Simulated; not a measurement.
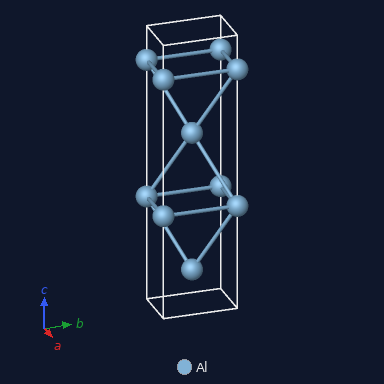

System: Al, space group Im-3m (No. 229). The picture shows the cell.

Starting cell:
```xyz
4
Lattice="-1.5944 1.5944 -1.5944 -1.5944 -1.5944 1.5944 0.0000 6.3775 6.3775" Properties=species:S:1:pos:R:3 pbc="T T T"
Al    0.0000    5.5803    5.5803
Al   -1.5944    0.7972    0.7972
Al    0.0000    2.3916    2.3916
Al   -1.5944    3.9859    3.9859
```

Method: rigid slide of a crystal across a plane by tilting cell vector c, one fault a cell, unrelaxed, by plane-wave density functional theory with PAW datasets, free energies less that of the undisturbed cell; scalar-relativistic. Level: r2SCAN, no spin polarisation.

wave cutoff 500 eV; k mesh 22×22×7; occupations Gaussian; smearing width 0.15 eV; k shift (0, 0, 0) (mesh steps); start relaxed; height of the cut 0 (fraction of cell vector c); slip vector (1, 1) (multiples of cell vectors a and b).

The points at slip 0.6, 0.7, 0.8 and 0.9 follow from computed ones by symmetry.

Describe the result: the fault energy and shear traction against slip. The slip takes the values 0.0, 0.1, 0.2, 0.3, 0.4, 0.5, 0.6, 0.7, 0.8, 0.9.

The highest fault energy among the points, a lower bound to the barrier to rigid slip along this vector, is 1630 mJ/m² at slip 0.5; no local minimum, hence no metastable fault, shows among the points. The shear traction goes from 0.00 GPa at slip 0.0 to −8.55 GPa at 0.9, not monotonically, with a high of 15.85 GPa at 0.3 and a low of −15.85 GPa at 0.7. The spacing at cut is 2.25 Å.

```csv
slip (fraction of the slip vector),fault energy (mJ/m²),shear traction (GPa)
0.0,0.0,0.00
0.1,137.2,8.55
0.2,514.6,14.40
0.3,1012.3,15.85
0.4,1452.4,10.63
0.5,1632.7,0.17
0.6,1452.4,-10.63
0.7,1012.3,-15.85
0.8,514.6,-14.40
0.9,137.2,-8.55
```

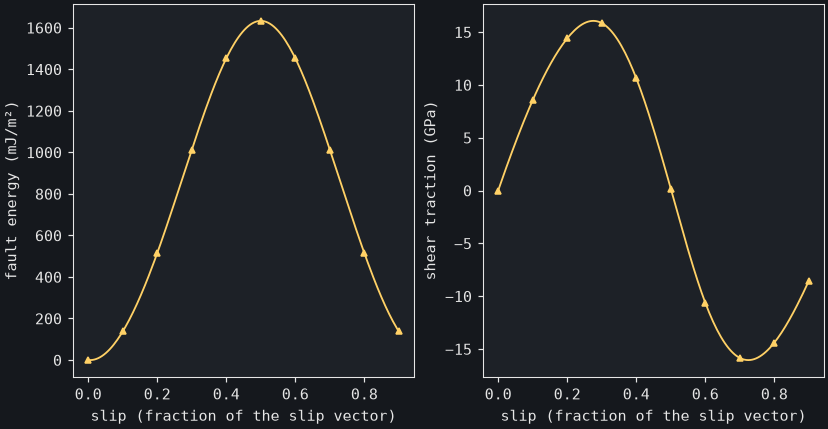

Time and hardware: 6 of the runs behind this (r2SCAN single point; inputs of 4 atoms) took 33 to 61 s of wall time each (median 50 s), on 2 threads of Arm Neoverse V2. Launch command: `dft run input.yaml --threads 2 --pin off --max-ram 5120MiB --backend cpu --events-out ev --progress --plain --runs-dir out`. The hosts were shared with other jobs. The program was a development build.
